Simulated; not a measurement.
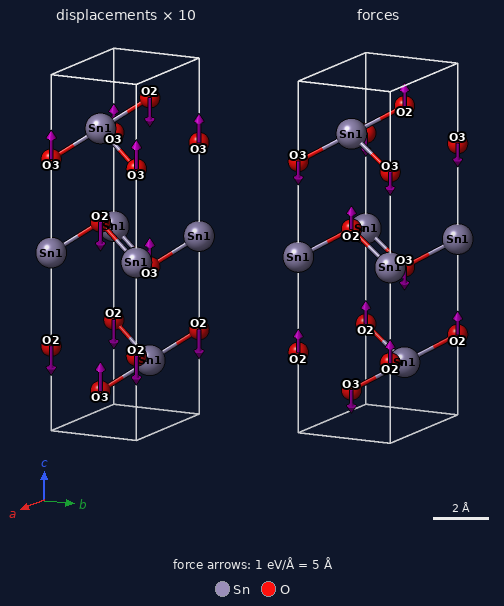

Left: a symmetric starting cell of SnO$_{2}$, with purple arrows for the displacements applied to it (without the part that the change of the cell carries along). Right: the displaced structure with the computed forces. Besides, the cell is strained by −1.2 % along c and +7.8 % across it (volume +14.7 %). The picture is a ball-and-stick view of the conventional cell (3 times the calculation's cell), seen from a free direction. Lengths and directions refer to the drawn axes.

The calculation used DFT PBE, scalar-relativistic, plane waves, PAW. Set-up: plane-wave cutoff 420 eV; k-point mesh 12 × 12 × 12; occupations gaussian; smearing width 0.02 eV; no spin polarisation.

### How do the forces relate to the distortion?

The O atoms are displaced by 0.12 Å relative to the cell: O3 0.12 Å along +c. No relaxation follows. The starting cell wasn't computed here and needn't be at equilibrium, so the pressure needn't be due to the change alone. Near-neighbour distances before and after: O–Sn 2.125 → 2.197 Å. The space group stays R-3m (No. 166). The pressure is −11.9 GPa (not all of it need come from the change, since the unchanged cell can be under pressure at this level too). The principal stresses (compression positive) are −0.1 GPa along c and −17.8 GPa across it. The largest forces, 0.2 eV/Å, act on O2 and O3; on O2 it points along +c. The forces point straight back along the displacements (cosine −1.00).

The PBE single point behind this (3 atoms in its input) took 21 s on one thread (processor not recorded). Launch command: `dft run input.yaml --threads 1 --pin off --max-ram 1331MiB --backend cpu --events-out ev --progress --plain --runs-dir out`. The program was a development build.
